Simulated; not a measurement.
# Single-point calculation of LiTa16O40 (part 1 of 2)

- system: LiTa16O40 (defect cell, 57 atoms in the cell)
- method: DFT PBE, scalar-relativistic, plane waves, PAW, spin-polarised

The structure derives from an entry of the Crystallography Open Database.

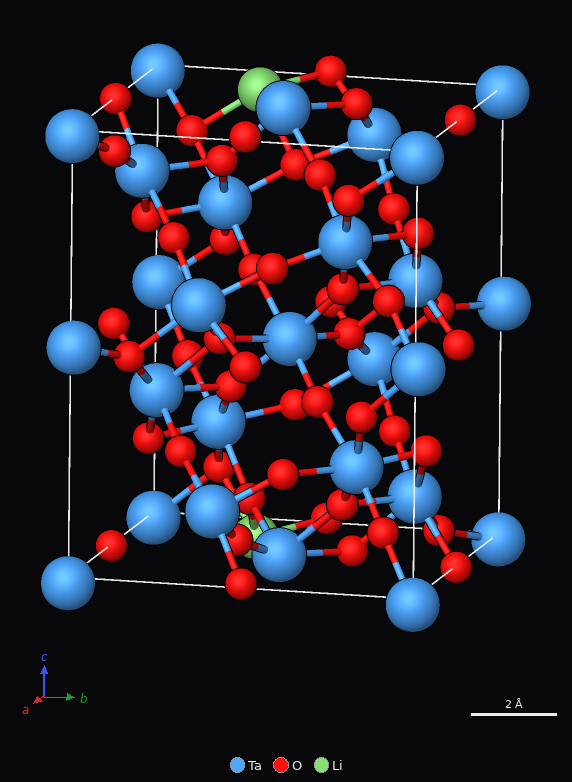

The structure as given in the input (ball-and-stick view of the cell of the calculation, seen slightly off an axis). An atom can appear more than once, as a periodic image.

Results in brief:

| quantity | value |
| --- | --- |
| outcome | converged |
| electrons treated | 451 |
| free energy | −181875.8949 eV |
| Fermi energy | 11.157 eV |
| gap on the k-point mesh | none (metallic) |
| net moment of the cell | 0.00 μB |
| integrated absolute moment | 0.00 μB |
| largest force (length of the vector) | 0.053 eV/Å |
| hardware | 8 threads of Arm Neoverse V2, 24 GiB of memory available, shared host |
| wall time | 2.8 min (CPU time 22 min) |
| peak memory | 7.1 GiB |

Spin–orbit coupling is left out, which matters for Ta. The k-point mesh may be coarse for a cell of this size, so the results may not be converged.

Input file:
```yaml
crystal:
  lattice:
    - [3.677, -3.897, 6.217]
    - [3.677, -3.897, -6.217]
    - [7.354, 7.794, 0.0]
  atoms:
    - { symbol: Ta, position: [0.3976879774, 0.8535377851, 0.1332986809] }
    - { symbol: Ta, position: [0.9073786934, 0.3923269105, 0.1524883514] }
    - { symbol: Ta, position: [0.0979746946, 0.6594564636, 0.387379786] }
    - { symbol: Ta, position: [0.5887086787, 0.1494756973, 0.3654675667] }
    - { symbol: Ta, position: [0.8556686348, 0.334910725, 0.6033081039] }
    - { symbol: Ta, position: [0.3942798037, 0.8485331368, 0.615557831] }
    - { symbol: Ta, position: [0.5858096029, 0.1007447209, 0.8532144799] }
    - { symbol: Ta, position: [0.1477436748, 0.6652871947, 0.8966423667] }
    - { symbol: Ta, position: [-0.0056595013, -0.0023715436, -0.0144590918] }
    - { symbol: Ta, position: [0.5110710546, 0.4902777062, 0.0014519801] }
    - { symbol: Ta, position: [0.7546391282, 0.7713481214, 0.2475445276] }
    - { symbol: Ta, position: [0.2317372182, 0.241647592, 0.2465233943] }
    - { symbol: Ta, position: [0.4966960726, 0.5109911427, 0.4838184823] }
    - { symbol: Ta, position: [-0.0031337327, 0.0081616708, 0.5134103038] }
    - { symbol: Ta, position: [0.2663769313, 0.263516984, 0.7429582437] }
    - { symbol: Ta, position: [0.7549949208, 0.7329198176, 0.7489664137] }
    - { symbol: O, position: [0.1856527461, 0.8719613032, 0.0270361822] }
    - { symbol: O, position: [0.7036376273, 0.4144716608, 0.0598156673] }
    - { symbol: O, position: [0.9090512338, 0.5965076037, 0.245124394] }
    - { symbol: O, position: [0.388279054, 0.0773823688, 0.2252266958] }
    - { symbol: O, position: [0.6597464688, 0.3477927617, 0.5010546196] }
    - { symbol: O, position: [0.1734291422, 0.8637358198, 0.523136573] }
    - { symbol: O, position: [0.3729450832, 0.0633244963, 0.7176454942] }
    - { symbol: O, position: [0.841872574, 0.5440520051, 0.6938246485] }
    - { symbol: O, position: [0.3477250509, 0.6618550997, -0.0044991743] }
    - { symbol: O, position: [0.7992224207, 0.0725551886, -0.0723331499] }
    - { symbol: O, position: [0.1269265594, 0.4379697181, 0.2791522198] }
    - { symbol: O, position: [0.6192241606, 0.9401693033, 0.27222482] }
    - { symbol: O, position: [0.8109764706, 0.1233841145, 0.4719018767] }
    - { symbol: O, position: [0.3165068989, 0.6389777451, 0.475424671] }
    - { symbol: O, position: [0.5881863808, 0.9030822164, 0.7525495642] }
    - { symbol: O, position: [0.1944343375, 0.4504181351, 0.8263163355] }
    - { symbol: O, position: [0.2555356244, 0.7586073593, 0.2542159436] }
    - { symbol: O, position: [0.7526100729, 0.2610465336, 0.2580767262] }
    - { symbol: O, position: [-0.0077427935, 0.505494471, 0.493597858] }
    - { symbol: O, position: [0.4906455834, -0.0009024878, 0.4929856845] }
    - { symbol: O, position: [0.7401458525, 0.2320403711, 0.7325310715] }
    - { symbol: O, position: [0.2518093895, 0.7489267464, 0.7500501876] }
    - { symbol: O, position: [0.4976272444, 0.0001237631, -0.0030120765] }
    - { symbol: O, position: [0.0178953632, 0.5047655083, 0.0121421423] }
    - { symbol: O, position: [0.0380459045, 0.1968851708, 0.1153548833] }
    - { symbol: O, position: [0.5687520994, 0.6857951817, 0.1319632744] }
    - { symbol: O, position: [0.9266778488, 0.8270463339, 0.3872710771] }
    - { symbol: O, position: [0.424436556, 0.3237021774, 0.3589138421] }
    - { symbol: O, position: [0.5685125191, 0.6817813836, 0.6145508091] }
    - { symbol: O, position: [0.0594849418, 0.2143691766, 0.6284821824] }
    - { symbol: O, position: [0.4690070705, 0.3026905151, 0.8691276439] }
    - { symbol: O, position: [0.9494060732, 0.7895738419, 0.873582865] }
    - { symbol: O, position: [0.8823676446, 0.8817919362, 0.1246336026] }
    - { symbol: O, position: [0.3478611099, 0.3620621774, 0.0979966384] }
    - { symbol: O, position: [0.6296950674, 0.6262212547, 0.3686753241] }
    - { symbol: O, position: [0.1210356826, 0.123452498, 0.3727132587] }
    - { symbol: O, position: [0.3758834608, 0.3756683199, 0.6152019677] }
    - { symbol: O, position: [0.8845914433, 0.8919879279, 0.6434008896] }
    - { symbol: O, position: [0.1332252499, 0.1327067461, 0.8781186572] }
    - { symbol: O, position: [0.6247167247, 0.6260591939, 0.8745594742] }
    - { symbol: Li, position: [0.1535429127, 0.3343946625, 0.982407609] }
magnetization:
  spin_polarized: true
basis:
  ecutwfc: 420
  fft_grid_basis: typed
kpoints:
  mp_grid: { grid: [2, 2, 1] }
hamiltonian:
  xc: pbe
  pseudopotentials: { kind: paw }
scf:
  occupations: { method: gaussian, width: 0.05 }
  n_extra_bands: 21
output:
  forces: true
  stress: false
  eigenvalues: true
  bader: false
  write_density: false
  volumetric_format: npy
  populations: true
  band_densities:
    - { e_range: [-0.25, 0.25] }
    - { e_range: [-1.2, 0.0] }
    - { e_range: [0.0, 1.2] }
  dos:
    e_range: [-30, 8]
    de: 0.02
    method: { smearing: { sigma: 0.03, scheme: gaussian } }
    projected: { site_lists: { Li: [Li], O: [O], Ta: [Ta] } }
checkpoint:
  read: start.run
  write: ck
  compress: false
  write_wavefunctions: false
  write_every: 100000
```

Launched with:
```bash
dft run input.yaml --threads 8 --pin off --max-ram 16384MiB --backend cpu --events-out ev --progress --plain --runs-dir out
```

Output:
```
Warning: checkpoint.read: spin seed differs: saved 780ccb4b2dc8…, current 923a76a06a92…; the loaded state replaces the seed-built initial guess (but the starting_ns of a DFT+U solve that opens without the state's occupation matrices), so the run may converge into the producing seed's basin, or, where the symmetry group that follows from this deck's starting moments and starting_ns does not hold the saved magnetisation, lose that magnetisation at its first build. Where atoms have moved since the state was saved, this difference can also decide whether moments are moved with them. A self-consistent run of this deck without the state starts from its starting moments and, under a DFT+U term, its starting_ns
scf.n_extra_bands = 21 over 226 filled bands (N_el = 451.0): the run solves 247 bands
Engine: dft, aarch64-unknown-linux-gnu
Pseudopotentials: kind: paw
Pseudopotential: Ta, paw, valence charge 13, recommended cutoff 420 eV (normal), Ta.paw
Pseudopotential: O, paw, valence charge 6, recommended cutoff 420 eV (normal), O.paw
Pseudopotential: Li, paw, valence charge 3, recommended cutoff 420 eV (normal), Li.paw
Functional definition: PBE
  parameter kappa = 0.804
  parameter beta = 0.06672455060314922
  exchange = pbe_x(kappa = kappa, mu = beta*pi^2/3)
  correlation = pbe_c(beta = beta)
Crystal: 57 atoms, lattice volume = 712.681 Å³
Basis set: ecut = 420 eV, 13935 PW (Γ), exchange–correlation on 120×120×144 points (8 copies of the dense FFT grid, shifted against one another)
Bands: 247, of which v1, the nominal top of the filled ones, is band 226 counted from 1 (225 counted from 0)
Symmetry: 1 space group operations
Space group: P1 (ITA 1), of the structure as read, at distance tolerance 8.9e-5 Å
k-points: 4
Non-local potential: Ta, projectors of the file, l = 0: 3, l = 1: 2, l = 2: 2, l = 3: 1
Non-local potential: O, projectors of the file, l = 0: 2, l = 1: 2, l = 2: 1
Non-local potential: Li, projectors of the file, l = 0: 3, l = 1: 2, l = 2: 1
PAW form: soft (Blöchl's): semilocal exchange-correlation on the pseudo side does not see the compensation charge
PAW one-centre angular grid: Ta, 590 points (default); XC on 64 Gauss nodes
PAW one-centre angular grid: O, 110 points (default); XC on 64 Gauss nodes
PAW one-centre angular grid: Li, 110 points (default); XC on 64 Gauss nodes
Initial density: read from a saved state, or passed on in memory by an earlier SCF of this step, an earlier step, the calling program or the single point that the run made first
Stability of the state it starts from, as read at its close in the collinear treatment: not read negative (Ritz values of 1 − χ₀K, real part plus size of imaginary part, from 1.1 to 1.2, by its mixing steps under no symmetry); its run was given moments
Initial wavefunctions: pseudopotential atomic-orbital guess
Functional: x = pbe(κ = 0.804, μ = 0.2195149727645171), c = pbe(β = 0.06672455060314922)
iter 1 solved again at ethr=2.43e-8 eV; its pass at ethr=3.10e-3 eV (dr2=1.10e-4 eV) is discarded
SCF iter   1: F=—  HF=-181875.894971 eV  |F-HF|=—  |Δ(HF+E_count)|=         —  Δρ=9.37e-7 (↑9.37e-7 ↓9.14e-7)  dr2=6.09e-8  dr2_m=1.74e-10  M=0.000 μB ∫|m|=0.001 μB  β_m=0.30  ethr=2.43e-8  ⟨swp⟩=4.0  Hψ=14782  notcnv=0
preconditioner: auto → Kerker (q_TF=auto, 2.528 Å⁻¹)  [metal: Δε(μ)=0.053 eV  Ē_g=10.122 eV  σ=0.050 eV  W_gap=0.43  n_scr=192 (ndim 8)  ℏωp=24.9 eV  f_vac=0.096  D(μ)=16.42/eV (n_scr^D=112)]
spin=Collinear: Kerker preconditioning applied to the charge; magnetization (m = ρ↑ − ρ↓) channel mixes plain (no charge-response kernel on spin).
SCF iter   2: F=—  HF=-181875.894890 eV  |F-HF|=—  |Δ(HF+E_count)|=   8.10e-5  Δρ=6.14e-7 (↑6.13e-7 ↓6.14e-7)  dr2=3.95e-8  dr2_m=1.64e-10  M=0.000 μB ∫|m|=0.001 μB  β_m=0.56  ethr=1.35e-11  ⟨swp⟩=9.0  Hψ=7498  notcnv=0
SCF iter   3: F=-181875.894890 eV  HF=-181875.894890 eV  |F-HF|=1.16e-8  |Δ(HF+E_count)|=  8.15e-10  Δρ=4.53e-7 (↑4.53e-7 ↓3.96e-7)  dr2=1.99e-8  dr2_m=1.23e-10  M=0.000 μB ∫|m|=0.001 μB  ethr=8.75e-12  ⟨swp⟩=1.8  Hψ=4980  notcnv=0
SCF 1 converged in 3 iterations: F = -181875.894890 eV  dr2 = 1.99e-8
  greatest PAW one-centre occupation: 1.000 electrons in one spin orbital (limit 2), on the Li atom at site 56 (counted from 0), in its partial waves of l = 0
NSCF: frozen V_eff on 4 k-points
SCF converged after 3 iterations
Magnetization: 0.0004 μB (225.5002 up, 225.4998 down)
Absolute magnetization: 0.0005 μB (∫|ρ↑−ρ↓|, with the PAW one-centre terms)
Spin contamination: 0.0000 ħ² per cell (⟨S²⟩ above its minimum at these occupations)
Per-site moments (μB) at R_I (Å): [(4.86821075338592e-6, 0.7793653960193818), (9.183229455318573e-6, 0.7891399119965169), (5.564117496621629e-6, 0.7722821252133014), (1.4569106364242816e-5, 0.8047165891627599), (4.793467876473044e-6, 0.7696126824407532), (1.3426228175243982e-5, 0.8031391050195049), (3.8018139373966586e-6, 0.7809000139642747), (7.308721810331459e-6, 0.7911539253709314), (9.912311552384502e-6, 0.7795640511454227), (1.2210081473323908e-5, 0.774015674217003), (1.292492985020278e-5, 0.7793747662344312), (1.4171919121114125e-5, 0.7747156256022527), (1.2522272474351797e-5, 0.7710485200432882), (1.811941554064446e-5, 0.7866758016958281), (1.0681874947701596e-5, 0.7688041678219765), (1.4082622577604252e-5, 0.7771142493593785), (-8.095989147427131e-7, 0.844041149710677), (-1.0712035397181495e-6, 0.774015674217003), (-9.112225248116344e-7, 0.7891399119965169), (-1.2535129805095668e-6, 0.8281451757601594), (-1.0048322500907344e-6, 0.7959016390259316), (-1.204094697156671e-6, 0.827141673915595), (-9.059545857029164e-7, 0.8194702598925939), (-6.159477184150097e-7, 0.7771142493593785), (-7.075746085381307e-7, 0.7935632941962338), (-1.3930143295912255e-7, 0.7795640511454227), (-1.325312801179131e-6, 0.8091383152565557), (-1.3241010285692047e-6, 0.7906684820254849), (-1.4910925484783787e-6, 0.8068662326035311), (-1.3792840307941279e-6, 0.7992481551698658), (-8.441200169138672e-7, 0.7906675160300607), (-6.483807299898764e-7, 0.7937834207482665), (-1.2411650059457276e-6, 0.7793653960193818), (-2.3494491274885956e-6, 0.8047165891627599), (-1.0387878169456447e-6, 0.7722821252133014), (-3.4529356925748274e-6, 0.8031391050195049), (-1.8981014578607008e-7, 0.7696126824407532), (-1.891119398144223e-6, 0.7911539253709314), (-8.331575121720543e-7, 0.7809000139642747), (-7.503511598526383e-7, 0.7986774636877157), (-3.4293163694843245e-7, 0.8362764409110007), (-1.325683601508111e-6, 0.8071830064882932), (-1.6648105046784288e-6, 0.8150707747556425), (-1.485554434825776e-6, 0.8130434722252534), (-1.5608614165844762e-6, 0.8061575355133811), (-6.405342247569545e-7, 0.8406422393770034), (-6.925037872911817e-7, 0.8393709912521506), (-9.335108238439101e-7, 0.8369090678470609), (-7.48857819404162e-7, 0.7793747662344312), (-1.7014383840438048e-6, 0.798078249334833), (-2.344015521792562e-6, 0.7710485200432882), (-3.2391726728433765e-6, 0.7747156256022527), (-1.676622958103573e-6, 0.7688041678219765), (-2.8713777458959447e-6, 0.7866758016958281), (-6.963564872630954e-7, 0.7909242790846578), (-2.1456766967231957e-6, 0.7875705595957471), (-1.6896273488503322e-8, 0.7986774636877157)]
Free energy (F): -181875.894890 eV
Harris-Foulkes:  -181875.894890 eV  (|F-HF|=1.16e-8)
Internal energy: -181875.874369 eV  (E = F + TS)
E sigma→0 (E₀):  -181875.884630 eV
Entropy (-TS):   -0.020521 eV (-0.360 meV/atom)
Fermi energy:    11.157097 eV
--- Per-component energies (eV) ---
  E_band       = -3836.156305
  E_kinetic    = 12836.810897
  E_local      = -30178.737931  (includes V_loc(G=0)·N_el)
  E_nonlocal   = 2112.996257
  E_hartree    = 10831.988578
  E_xc         = -6437.183360
  E_vxc        = -7016.365534  (∫ρ·V_xc dr)
  E_paw        = -140696.050525  (= ΣΔE_a)
  E_vpaw       = -3254.938971  (= ΣTr[D̂ρ^β])
  E_aug_tail   = 0.101229  (compensation charges beyond the density's cutoff)
  E_ewald      = -30345.799514
  E_smearing   = -0.020521  (= −TS)
  E_closure    = 0.000000  (closes the sum)
  Σ components = -181875.894890   (vs F -181875.894890, Δ=0.00e0)
--- Forces (eV/Å), atoms counted from 1 ---
  atom   1  Ta    -0.03437734    -0.01995183     0.02143068
  atom   2  Ta     0.01164842    -0.00453564     0.03184780
  atom   3  Ta    -0.00616710     0.00959398     0.01790880
  atom   4  Ta     0.02745333    -0.01127953    -0.00164324
  atom   5  Ta    -0.00516395     0.00972000     0.01244997
  atom   6  Ta    -0.00150236     0.00013054     0.00672783
  atom   7  Ta     0.00259198     0.02476687     0.02221379
  atom   8  Ta     0.02600112     0.00097345     0.04564301
  atom   9  Ta     0.02954594    -0.00434254     0.00393267
  atom  10  Ta    -0.00183445     0.00668877    -0.03815500
  atom  11  Ta    -0.01343418    -0.00535539     0.02165443
  atom  12  Ta    -0.01629593    -0.02019587    -0.04526527
  atom  13  Ta     0.00870323    -0.00572015    -0.01169770
  atom  14  Ta     0.00120920    -0.02132626    -0.01521234
  atom  15  Ta     0.00493617    -0.00861341    -0.02377781
  atom  16  Ta    -0.02246090     0.00095292    -0.01972759
  atom  17  O     -0.00446154     0.00503901    -0.00652132
  atom  18  O     -0.01145599    -0.00052313    -0.00731122
  atom  19  O     -0.00193437    -0.00037296    -0.01273397
  atom  20  O     -0.00471851     0.00705126     0.02613076
  atom  21  O      0.00003929     0.00037889     0.00227251
  atom  22  O      0.00300362    -0.00300146     0.01070587
  atom  23  O     -0.00388241     0.00247312    -0.00362508
  atom  24  O      0.00743584     0.00094012    -0.00594236
  atom  25  O      0.00401679     0.00381099    -0.01347094
  atom  26  O     -0.00196086    -0.00248765    -0.00336430
  atom  27  O      0.00960775     0.00005669    -0.00466966
  atom  28  O     -0.01639650     0.00236286    -0.02606923
  atom  29  O     -0.01045189     0.00465491    -0.00451062
  atom  30  O      0.00176760     0.00126562     0.00152755
  atom  31  O     -0.00608166    -0.00559449     0.00190080
  atom  32  O     -0.00530036    -0.01229412     0.00659231
  atom  33  O      0.00722669    -0.01313569     0.00338377
  atom  34  O     -0.00165164     0.01638960    -0.00931304
  atom  35  O     -0.00100954     0.00457253     0.00115209
  atom  36  O     -0.00021302     0.00822634    -0.00415001
  atom  37  O     -0.00365511     0.00889576    -0.00832355
  atom  38  O     -0.00395655    -0.00153178    -0.00469378
  atom  39  O     -0.00117622    -0.02678332     0.00018988
  atom  40  O     -0.00504379    -0.00463166    -0.01200087
  atom  41  O      0.00305872    -0.00444080    -0.00193227
  atom  42  O      0.00801790     0.00469211     0.00966375
  atom  43  O     -0.00552719     0.00350092    -0.00071506
  atom  44  O     -0.00000338    -0.00176763     0.00942817
  atom  45  O     -0.00494270     0.00005984    -0.00292954
  atom  46  O      0.01241360     0.00198439    -0.00274765
  atom  47  O      0.00585808     0.00023917     0.00728181
  atom  48  O     -0.00170676     0.00691495     0.00422793
  atom  49  O      0.00655475     0.02116273    -0.00104224
  atom  50  O      0.00562585    -0.01904730     0.01012404
  atom  51  O     -0.00306260    -0.00950994     0.00000059
  atom  52  O      0.00643272    -0.00475696     0.00436926
  atom  53  O     -0.00308009     0.00740549    -0.00409226
  atom  54  O     -0.00081149     0.03218702    -0.00216079
  atom  55  O      0.00679458    -0.00289858    -0.00811169
  atom  56  O      0.00159901     0.01142700     0.01567954
  atom  57  Li     0.00216817     0.00556009     0.00747698
  max |Σ_I F_I| component: 2.01e-5 eV/Å
--- Band table (eV; the first three rows and the last of 8) ---
```
